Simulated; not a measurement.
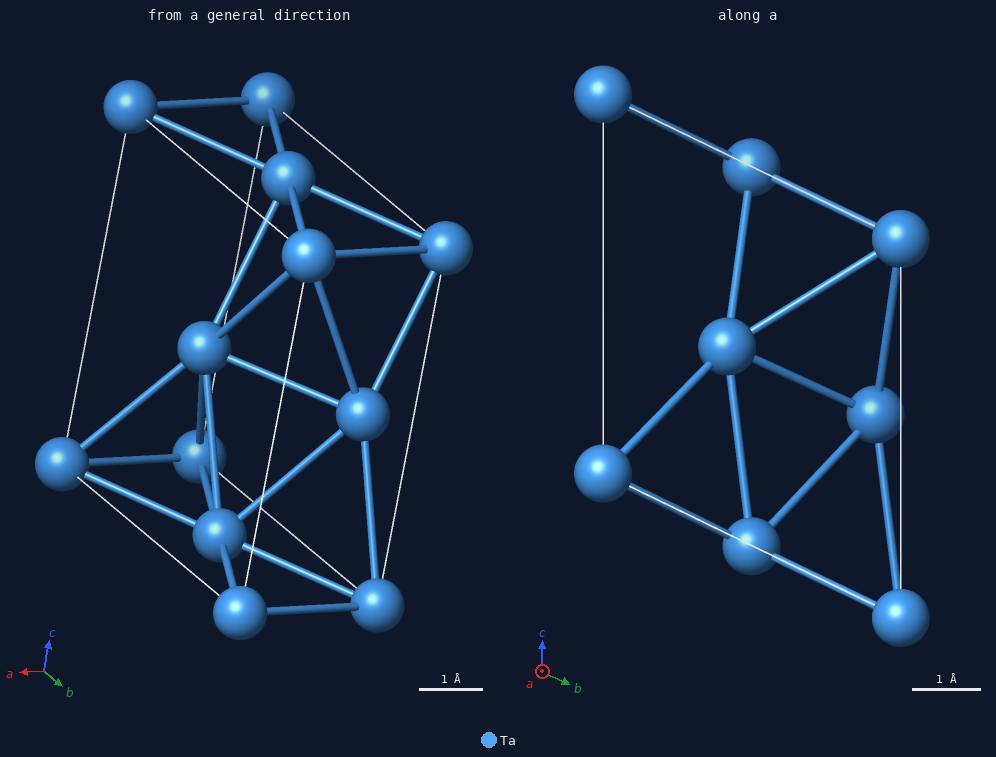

The structure above is drawn in ball-and-stick style and viewed from a general direction and along the a axis. The wireframe shows the unit cell.

Pairs joined by sticks: Ta–Ta up to 3.15 Å (cut-off distances).

Q: Count the atoms in the cell.

A: 4 (tantalum), counting shared atoms by their share.

Q: Describe the connectivity.

A: The bonds build a three-dimensional framework.

Q: Which higher symmetry does the arrangement come close to?

A: It is a distorted form of a primitive hexagonal structure, space group P6_3/mmc (No. 194) within 0.25 Å: hexagonal close-packed (Mg type).

The starting point was a structure listed in the Materials Project. The cell was then strained or its atoms displaced on purpose. It went into a calculation with the program.

Cost: the LDA single point behind this (4 atoms in its input) needed 33 s of wall time on one thread of AMD EPYC 9R45 (Zen 5), with a peak memory of 1.5 GiB. The host was shared, and the program was a development build.
